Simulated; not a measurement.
System: C, space group R-3m (No. 166).

Starting cell:
```yaml
crystal:
  lattice:
    - [1.22640, 0.70806, 3.21694]
    - [-1.22640, 0.70806, 3.21694]
    - [0.00000, -1.41612, 3.21694]
  atoms:
    - { symbol: C, position: [0.16658, 0.16658, 0.16658] }
    - { symbol: C, position: [0.83342, 0.83342, 0.83342] }
```

Method: harmonic phonon frequencies at the zone centre with atoms at rest in the given cell, without the long-range term of polar modes, the three translations left out, imaginary frequencies are negative; plane waves with PAW datasets, Γ-centred k mesh. Level: PBEsol, no spin polarisation.

- wave cutoff: 420 eV
- k mesh: 18×18×18
- occupations: fixed
- pressure: 3 GPa
- phonon method: linear response

Predict the zone-centre optical phonon frequencies (the three acoustic modes are left out).

No frequency is imaginary, so the structure is stable to these displacements (zone-boundary modes weren't tested here). The highest mode lies at 1599.1 cm⁻¹. The optical modes lie at 864.0, 1599.1 (×2) cm⁻¹.

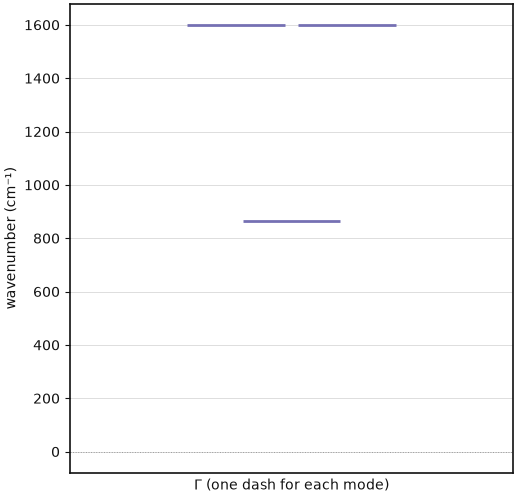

Caveats: a crossing between the sampled k points may be missed; response not fully shown to be converged on the k mesh.

The PBEsol phonon run behind this needed 2.8 min on one thread of Intel Xeon at 2.7 GHz, with a peak memory of 1.5 GiB. Launch command: `dft run input.yaml --threads 1 --pin off --max-ram 3072MiB --backend cpu --events-out ev --progress --plain --runs-dir out`. The host was shared, so the time is rough. The program was a development build.
